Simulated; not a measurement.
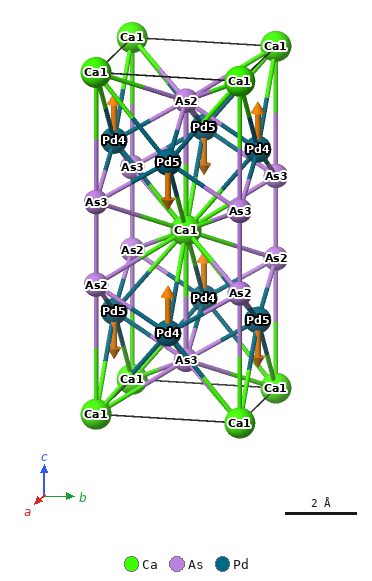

One vibrational mode of a crystal of CaAs2Pd2 at the zone centre. Displacements are drawn as orange arrows; their common scale and sign are arbitrary. Style: ball-and-stick. Shown: the conventional cell (2 times the calculation's cell), slightly off an axis. Lengths and directions refer to the drawn axes.

Theory: DFT LDA, scalar-relativistic, plane waves, PAW. Set-up: plane-wave cutoff 420 eV; k-point mesh 12 × 12 × 12; occupations fermi dirac; smearing width 0.15 eV; no spin polarisation.

The frequencies depend somewhat on the k-mesh and the smearing.

**Give the symmetry, activity and frequency of this mode.**

This is the B₁g mode at 82 cm⁻¹, optical level 2 of 8, counted from below, Raman-active by symmetry. The Ca and As atoms stay at rest; all motion is along c; atoms of one kind move against one another, with no net shift of their sublattice.

The LDA phonon run behind this took 8.1 min on 2 threads of Intel Xeon Platinum 8175M (Skylake/Cascade Lake), with a peak memory of 3.3 GiB. The host was shared, so the time is rough. The program was a development build.
